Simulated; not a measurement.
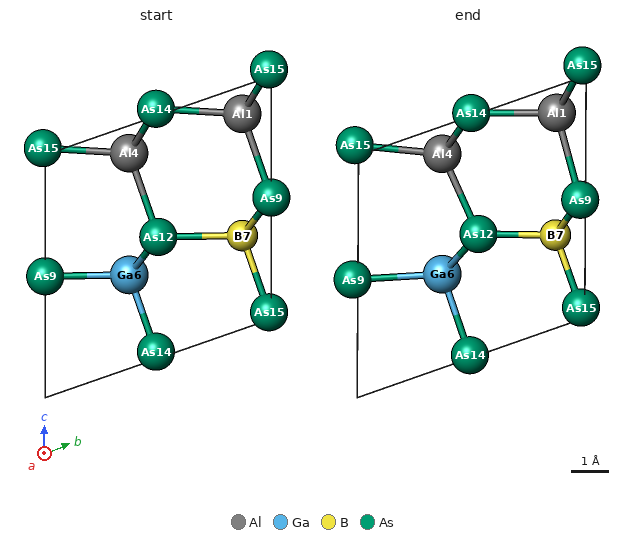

The structure of a crystal of Al₂GaBAs₄ (set up in Pm) before (left) and after (right) a relaxation, at one scale.

The picture is a ball-and-stick view of the reduced cell (origin shifted), seen along the a axis. Lengths and directions refer to the drawn axes.

Case: 2 of 4 Ga sites taken by B, cell and atoms relaxed.

Theory: DFT PBEsol, scalar-relativistic, plane waves, PAW.

Input
```yaml
crystal:
  lattice:
    - [0.0, -4.4346813466, -6.3704920471]
    - [-3.8405467039, 2.2173406733, -6.3704920471]
    - [3.8405467039, 2.2173406733, -6.3704920471]
  atoms:
    - { symbol: Al, position: [0.4994692244, 0.4994692244, -0.0005307756] }
    - { symbol: Al, position: [0.4994692244, -0.0005307756, 0.4994692244] }
    - { symbol: Al, position: [-0.0005307756, 0.4994692244, 0.4994692244] }
    - { symbol: Al, position: [-0.0005307756, -0.0005307756, -0.0005307756] }
    - { symbol: Ga, position: [0.9989925339, 0.9989925339, 0.4989925339] }
    - { symbol: Ga, position: [0.9989925339, 0.4989925339, 0.9989925339] }
    - { symbol: B, position: [0.4989925339, 0.9989925339, 0.9989925339] }
    - { symbol: B, position: [0.4989925339, 0.4989925339, 0.4989925339] }
    - { symbol: As, position: [0.3705921937, 0.3705921937, 0.8705921937] }
    - { symbol: As, position: [0.3705921937, 0.8705921937, 0.3705921937] }
    - { symbol: As, position: [0.8705921937, 0.3705921937, 0.3705921937] }
    - { symbol: As, position: [0.8705921937, 0.8705921937, 0.8705921937] }
    - { symbol: As, position: [0.880945048, 0.880945048, 0.380945048] }
    - { symbol: As, position: [0.880945048, 0.380945048, 0.880945048] }
    - { symbol: As, position: [0.380945048, 0.880945048, 0.880945048] }
    - { symbol: As, position: [0.380945048, 0.380945048, 0.380945048] }
basis:
  ecutwfc: 420
kpoints:
  mp_grid: { grid: [6, 6, 6] }
hamiltonian:
  xc: pbesol
scf:
  occupations: { method: gaussian, width: 0.01 }
output:
  forces: true
  stress: true
  eigenvalues: true
  write_density: true
  write_potential: true
  elf: true
  volumetric_format: npy
relax:
  adjacent_minimum: "off"
  f_tol: 0.015
  max_steps: 60
  cell: { stress_tol: 0.15 }
```

Run as
```bash
dft run input.yaml --threads 2 --pin off --max-ram 5120MiB --backend cpu --events-out ev --progress --plain --runs-dir out
```

Summarise the run.

The run was cut off at its time limit before it had confirmed the relaxation, so the last structure need not be the relaxed one. The energy falls by 1.281 eV per cell of the calculation in 4 geometry steps. Largest force component: 2.4 eV/Å at the start, 0.013 eV/Å at the end. Pressure: 1.47 GPa at the start and −0.01 GPa at the end. The largest moves relative to the cell, 0.20 Å, are those of As11 and As12. As11 goes along [−1 2 0]. Largest moves by element: As 0.20 Å, Al 0.02 Å, B 0.02 Å, Ga 0.02 Å. Cell: a 7.681 → 7.677 Å (0.0 %), b 7.681 → 7.720 Å (+0.5 %), c 7.762 → 7.745 Å (−0.2 %), α 60.3° → 60.0°, γ 60.0° → 60.2°. Volume +0.1 %. Some distances before and after: B7–As12 2.335 → 2.138 Å, Ga5–As10 2.335 → 2.493 Å, Ga5–As13 2.256 → 2.378 Å, B7–As15 2.256 → 2.135 Å. Among the angles between lasting bonds that change: As10–Al2–As13 112.5° → 105.0°, As11–Al3–As16 112.5° → 119.9°, Al4–As12–B7 108.3° → 115.1°. The space group stays Pm (No. 6).

Cost: the PBEsol cell relaxation behind this (16 atoms in its input) was stopped at its time limit after 30 min of wall time on 2 threads of AMD EPYC (Zen 3), with a peak memory of 1.8 GiB. The host was shared, and the program was a development build.
